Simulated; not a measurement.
```
Ce Al N
1.0
     4.69531   -2.71084   -5.01802
    -4.69531   -2.71084   -5.01802
     0.00000    5.42167   -5.01802
Ce Al N
1 17 18
Cartesian
  0.0000 3.6145 -7.4789
  3.0852 -1.7894 -7.5371
  -1.5272 0.9336 -12.5551
  1.5580 0.8558 -7.5371
  -3.0852 -1.7894 -7.5371
  1.5272 0.9336 -12.5551
  0.0000 -1.8072 -12.6109
  0.0000 -1.8072 -7.5517
  -1.5580 0.8558 -7.5371
  3.0908 1.8299 -9.9264
  1.6101 -0.8776 -5.0963
  -3.0908 1.8299 -9.9264
  0.0000 1.7617 -4.9084
  0.0000 -3.6164 -10.0623
  0.0000 1.7552 -10.1143
  -1.5668 -0.9027 -10.0622
  -1.6101 -0.8776 -5.0963
  1.5668 -0.9027 -10.0622
  0.0000 3.6144 -5.1745
  3.1447 -1.8417 -5.6431
  -1.6022 0.9083 -10.6611
  1.5425 0.9333 -5.6431
  -3.1447 -1.8417 -5.6431
  1.6022 0.9083 -10.6611
  0.0000 -1.8073 -10.6573
  0.0000 -1.8073 -5.5986
  -1.5425 0.9333 -5.6431
  -1.8102 -0.7621 -3.2586
  1.5631 -0.9047 -8.1369
  1.8102 -0.7621 -3.2586
  0.0000 1.5242 -8.2766
  0.0000 1.7513 -3.0306
  0.0000 -3.6122 -8.1368
  3.0818 1.8352 -8.0486
  -1.5631 -0.9047 -8.1369
  -3.0818 1.8352 -8.0486
```

The SCF solution may not be the lowest one; Hubbard U of 5 eV on Ce f only; spin-polarised.

Theory: DFT PBE+U, scalar-relativistic, plane waves, PAW.

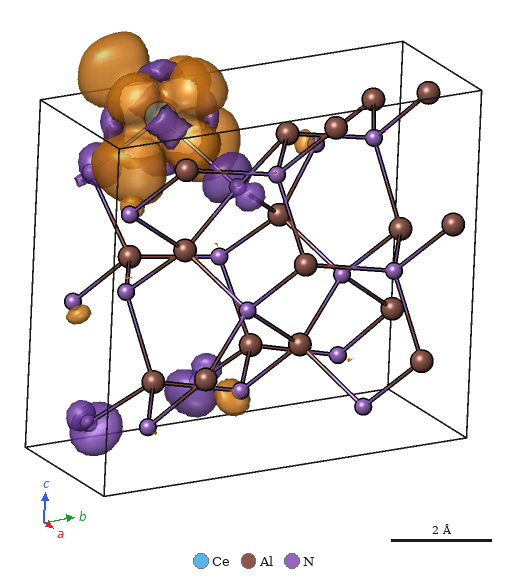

CeAl$_{17}$N$_{18}$ (cell with a defect). Isosurfaces of the spin density at +0.005 (orange) and −0.005 e/Å³ (purple), seen slightly off an axis. Sticks mark near contacts.

In a PAW calculation such maps are meaningful between the atoms, not at the nuclei.

Where is the spin, and how is it ordered?

Answer. The spin density sits on Ce: +0.9 μB in one cell of 36 atoms: a single local moment. The cell of the calculation (36 atoms) carries 1.0 μB of net spin moment.

Run time: the PBE+U relaxation behind this (36 atoms in its input) needed 45 s (wall time) on 8 threads of Arm Neoverse V1, with a peak memory of 1.2 GiB. The command was `dft run input.yaml --threads 8 --pin off --max-ram 16384MiB --backend cpu --events-out ev --progress --plain --runs-dir out`. The host was shared with other jobs. The program was a development build.
